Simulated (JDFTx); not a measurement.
**Hf: 7 runs along one coordinate**

System: Hf (2 atoms in the cell).
Method: Kohn-Sham DFT of a periodic cell, PBEsol, PseudoDojo-SR-PBEsol-0.4.1-standard, no spin polarisation (JDFTx 1.7.0 (patched build)).

The 7 runs differ only in the geometry, by an even scaling of the cell at fixed fractional positions. The structure derives from an entry of the Crystallography Open Database.

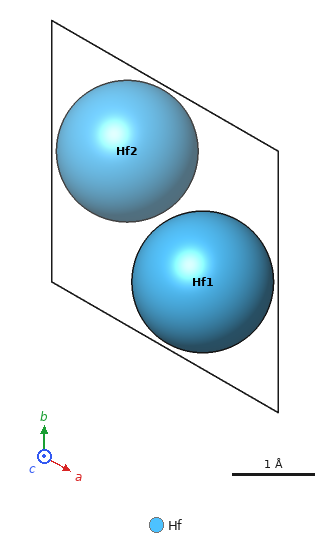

Figure 1. The structure of run 4 (spheres-only view of the cell of the calculation, along the c axis; atoms are numbered from 1 in the order of the input). An atom can appear more than once, as a periodic image.

## Input of run 4
```
lattice \
    6.0408875026    -3.0204437513     0.0000000000 \
    0.0000000000     5.2315620387     0.0000000000 \
    0.0000000000     0.0000000000     9.5578567931
coords-type Lattice
ion Hf     0.6666666667     0.3333333333     0.7500000000 1
ion Hf     0.3333333333     0.6666666667     0.2500000000 1

ion-species pseudo/Hf.upf
elec-cutoff 29 232
elec-ex-corr gga-PBEsol
kpoint-folding 10 10 5
elec-smearing Fermi 0.0018374661
elec-n-bands 18
electronic-SCF nIterations 100 energyDiffThreshold 1e-09
electronic-minimize nIterations 30 energyDiffThreshold 1e-7
forces-output-coords Cartesian

dump-name run.$VAR
dump End Ecomponents EigStats BandEigs Kpoints Forces Stress ElecDensity Dtot KEdensity
```

Command:
```bash
jdftx -c 1 -i Hf.in -o Hf.out
```

Lattice vectors (Å) and fractional positions of run 4:
```
   3.196700    0.000000    0.000000
  -1.598350    2.768423    0.000000
   0.000000    0.000000    5.057800
Hf  0.666667  0.333333  0.750000
Hf  0.333333  0.666667  0.250000
```

Run 5 differs from it as follows:
```diff
-    6.0408875026    -3.0204437513     0.0000000000 \
-    0.0000000000     5.2315620387     0.0000000000 \
-    0.0000000000     0.0000000000     9.5578567931
+    6.0808945461    -3.0404472730     0.0000000000 \
+    0.0000000000     5.2662091547     0.0000000000 \
+    0.0000000000     0.0000000000     9.6211557027
```

## Results, with one run withheld

```csv
run,volume per atom (Å³),"free energy per atom, from the lowest run given (meV)",pressure (GPa)
1,21.037,5.97,3.42
2,21.485,0.00,0.87
3,21.933,0.83,−1.46
4,22.380,7.87,−3.58
5,22.828,?,?
6,23.276,38.46,−7.28
7,23.723,61.04,−8.89
```

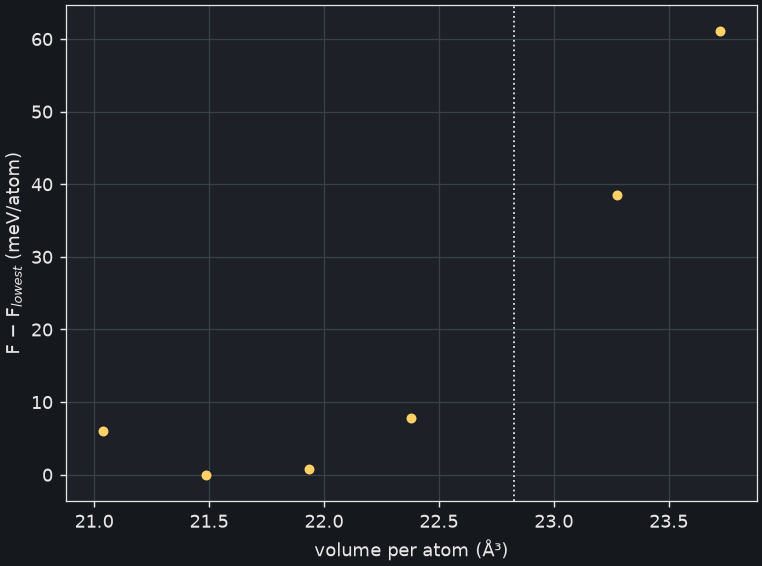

Figure 2. Free energy per atom of the runs given; the dotted line marks run 5.

Fit the runs given and predict run 5.

A cubic polynomial in V^(−2/3) (the Birch–Murnaghan form), fitted to the 6 runs given, misses them by at most 0.01 meV per atom. With x = V^(−2/3) − 0.12632 Å⁻², it reads F = 5.6594 − 5076.1 x + 1.06e+06 x² − 2.4202e+06 x³ (meV per atom). At run 5 it gives 20.57 meV per atom, and the run itself gives 20.58. The slope of the fit gives a pressure −dF/dV of −5.50 GPa there, and the run prints −5.52 GPa. The fit has its minimum at 21.650 Å³ per atom, where V d²F/dV² gives 114 GPa. Cell shape and fractional positions are held, so this is the stiffness under even scaling; the relaxed bulk modulus wasn't computed.

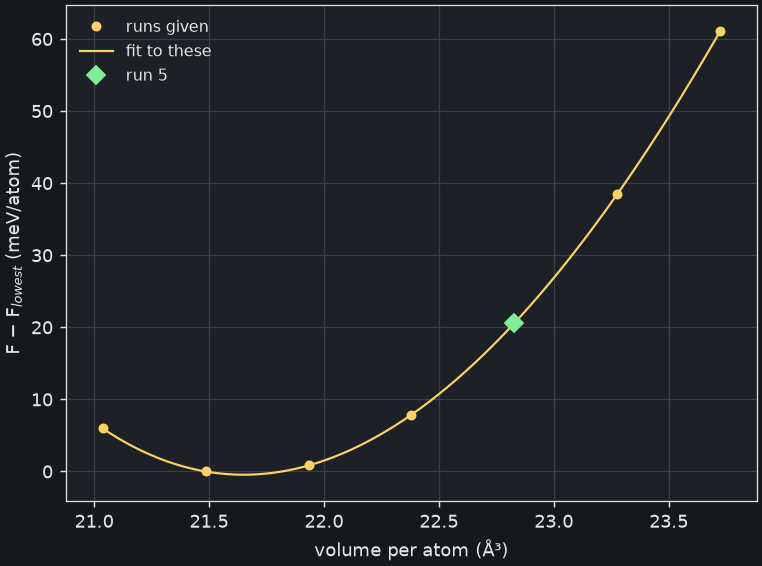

Figure 3. The fit and the withheld run.

## Some lines of the output (run 5)
```
[...]
unit cell volume = 308.101
     Etot =     -100.2657345296533578
        F =     -100.2661692239416880
	HOMO-LUMO gap: +0.001119
	Optical gap  : +0.009985 at state 35 ( [ +0.200000 +0.300000 +0.400000 ] spin 0 )
```

Notes: Spin–orbit coupling is left out, which matters for Hf.

Cost: 7 timed runs behind this (PBEsol equation of state; inputs of 2 atoms) took 48 to 53 s of wall time each (median 50 s), on one thread of Intel Xeon Platinum 8488C (Sapphire Rapids). The hosts were shared with other jobs.
